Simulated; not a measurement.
A periodic structure is given below.

```yaml
crystal:
  lattice:
    - [5.61200, 0.00000, 0.00000]
    - [0.00000, 5.61200, 0.00000]
    - [0.00000, 0.00000, 5.61200]
  atoms:
    - { symbol: Rb, position: [0.00000, 0.00000, 0.00000] }
    - { symbol: Rb, position: [0.50000, 0.50000, 0.50000] }
```

Summarise the structure in words.

The element is rubidium. The symmetry is that of Im-3m (No. 229), on a body-centred cubic lattice. It belongs to the family called body-centred cubic (W type). The cell holds two atoms. Around each Rb lie eight Rb in a cubic arrangement at 4.86 Å. The bonds build a three-dimensional framework.

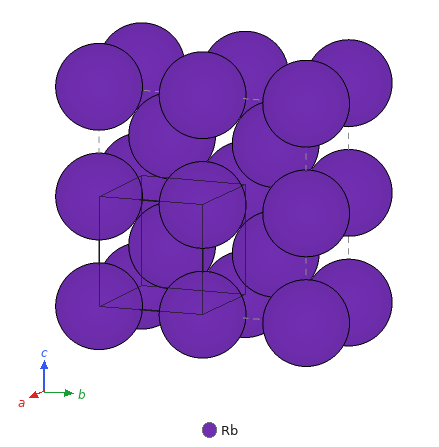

Drawn in the space-filling manner and seen slightly off an axis. The structure is repeated 1×2×2 times; solid lines mark one conventional unit cell.

It goes back to a measured structure from the Crystallography Open Database. Earlier steps of the study may have refined or changed the cell and positions. It went into a calculation with the program.

The r2SCAN single point behind this took 4.8 s of wall time on one thread (processor not recorded). The program was a development build.
